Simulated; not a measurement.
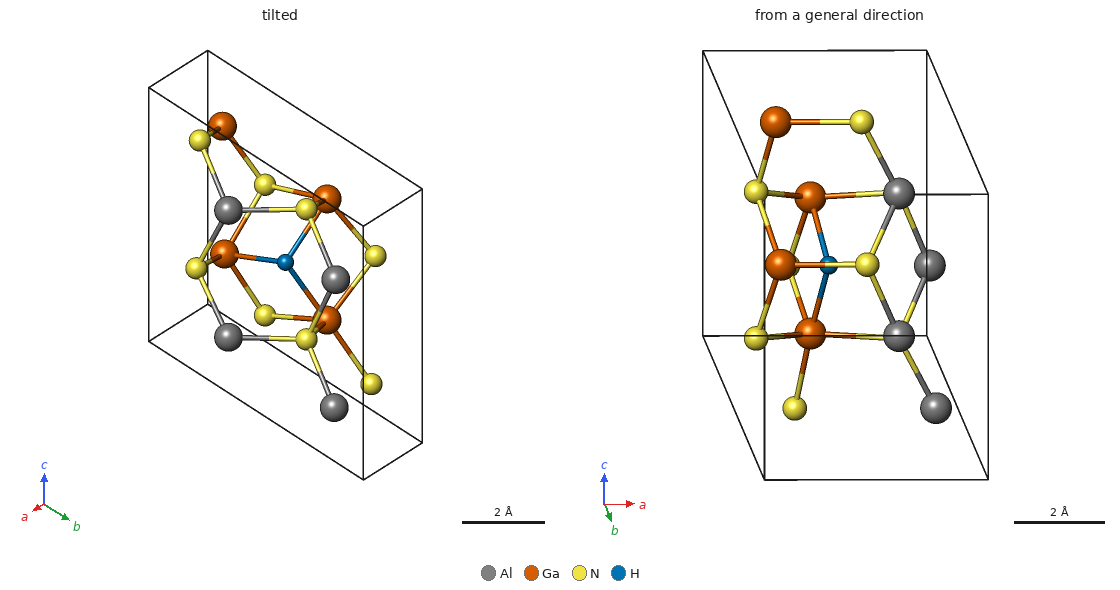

Crystal structure, ball-and-stick style, seen slightly off an axis and from a general direction. The supercell is outlined; an atom on or near a face, edge or corner is repeated at each equivalent position. The host is AlGaN₂, in a cell of 16 sites, and the cell carries a charge of -1.

How does this supercell depart from the perfect host?

Answer. An interstitial hydrogen atom. It is bonded to three Ga in a trigonal pyramidal arrangement at about 1.9 Å.

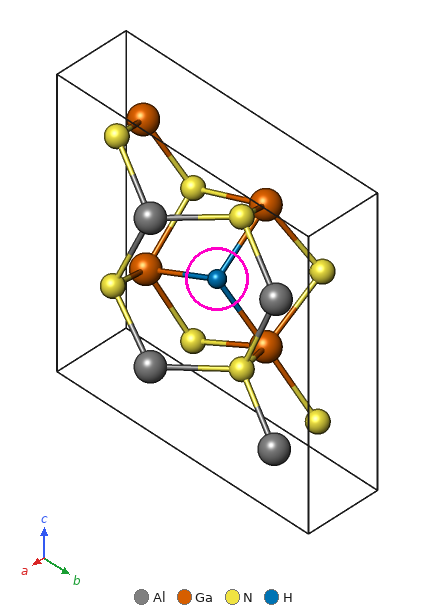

The same cell with a ring at the defect's site.

The atoms were relaxed in the host's cell with DFT PBE, scalar-relativistic, plane waves, PAW.

A run of the PBE relaxation behind this (17 atoms in its input) took 51 s (wall time) on 4 threads of Arm Neoverse V2, with a peak memory of 0.67 GiB. The machine was shared, so the time is rough. The program was a development build.
